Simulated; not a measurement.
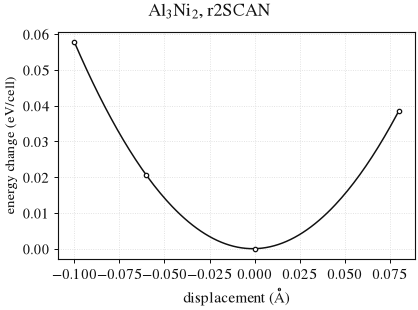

Plotted: energy change against displacement for Al₃Ni₂, space group P-3m1 (No. 164).

Structure:
```yaml
crystal:
  lattice:
    - [4.00672, 0.00000, 0.00000]
    - [-2.00336, 3.46992, 0.00000]
    - [0.00000, 0.00000, 4.86153]
  atoms:
    - { symbol: Al, position: [0.00000, 0.00000, 0.00000] }
    - { symbol: Al, position: [0.33333, 0.66667, 0.64844] }
    - { symbol: Al, position: [0.66667, 0.33333, 0.35156] }
    - { symbol: Ni, position: [0.33333, 0.66667, 0.14621] }
    - { symbol: Ni, position: [0.66667, 0.33333, 0.85379] }
```

Calculation: one atom of a crystal moved along a line, all else fixed, by plane-wave density functional theory with PAW datasets, free energies less that of the undisturbed cell, pressure positive in compression; scalar-relativistic. Level: r2SCAN, no spin polarisation.

| setting | value |
| --- | --- |
| wave cutoff | 500 eV |
| k mesh | 12×12×10 |
| occupations | Gaussian |
| smearing width | 0.15 eV |
| k shift | (0, 0, 0) (mesh steps) |
| start | relaxed |
| moved atom | 2 |
| direction | (0, 0, 1) (Cartesian unit vector) |

From this curve and the settings, what does the calculation give for the force along the direction (sum over moved atoms) and pressure at the same points?

The force along the direction (sum over moved atoms) falls from 1.17 eV/Å at displacement −0.10 Å to −0.96 eV/Å at 0.08 Å, and changes sign near 0.00 Å. The pressure goes from 0.004 GPa at displacement −0.10 Å to 0.561 GPa at 0.08 Å, not monotonically, with a low of −0.084 GPa at −0.06 Å.

```csv
displacement (Å),force along the direction (sum over moved atoms) (eV/Å),pressure (GPa)
-0.10,1.17,0.004
-0.06,0.69,-0.084
0.00,-0.01,0.011
0.08,-0.96,0.561
```

Limits of the calculation: no spin polarisation, a magnetic state may lie lower.

Time and hardware: 4 of the runs behind this (r2SCAN single point; inputs of 5 atoms) needed 87 s to 2.4 min of wall time each, on one thread of Intel Xeon at 2.5 GHz (Skylake/Cascade Lake). Launch command: `dft run input.yaml --threads 1 --pin off --max-ram 2560MiB --backend cpu --events-out ev --progress --plain --runs-dir out`. The hosts were shared, and the program was a development build.
